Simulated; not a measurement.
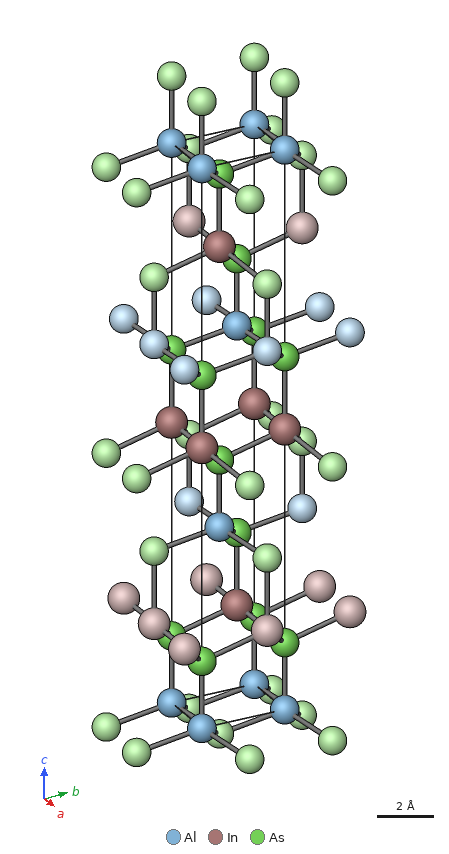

Structure drawing (ball-and-stick), viewed slightly off an axis. The conventional unit cell is outlined; an atom on or near a face, edge or corner is repeated at each equivalent position. Bonds that leave the box are completed with the atoms at their other ends, in fainter colours.

Unit-cell dimensions: a = 4.21 Å, b = 4.21 Å, c = 20.65 Å, α = 90.00°, β = 90.00°, γ = 120.00°.

Bonds shown: Al–As up to 3.12 Å, As–In up to 3.34 Å (cut-off distances).

Question: Formula?

Answer: AlInAs2. The cell holds 3 Al, 3 In, 6 As, counting shared atoms by their share.

Question: Lattice type?

Answer: Rhombohedral (trigonal R) lattice; the crystal system is trigonal.

Question: Give the space group.

Answer: R3m (No. 160), with Al on 3a, In on 3a, As on 3a and As on 3a.

Question: What is Al bonded to?

Answer: Each Al has four As in a tetrahedral arrangement at about 2.5 Å.

Question: How do the bonded atoms link up through the crystal?

Answer: The bonds build a three-dimensional framework.

The initial geometry was a structure listed in the Materials Project, with elements exchanged, so it need not be a known form of the compound. The structure drawn was relaxed with the program, DFT PBE, scalar-relativistic, plane waves, PAW.

The PBE cell relaxation behind this (4 atoms in its input) needed 6.8 min of wall time on one thread of Arm Neoverse V1, with a peak memory of 0.72 GiB. The command was `dft run input.yaml --threads 1 --pin off --max-ram 2560MiB --backend cpu --events-out ev --progress --plain --runs-dir out`. The host was shared, so the time is rough. The program was a development build.
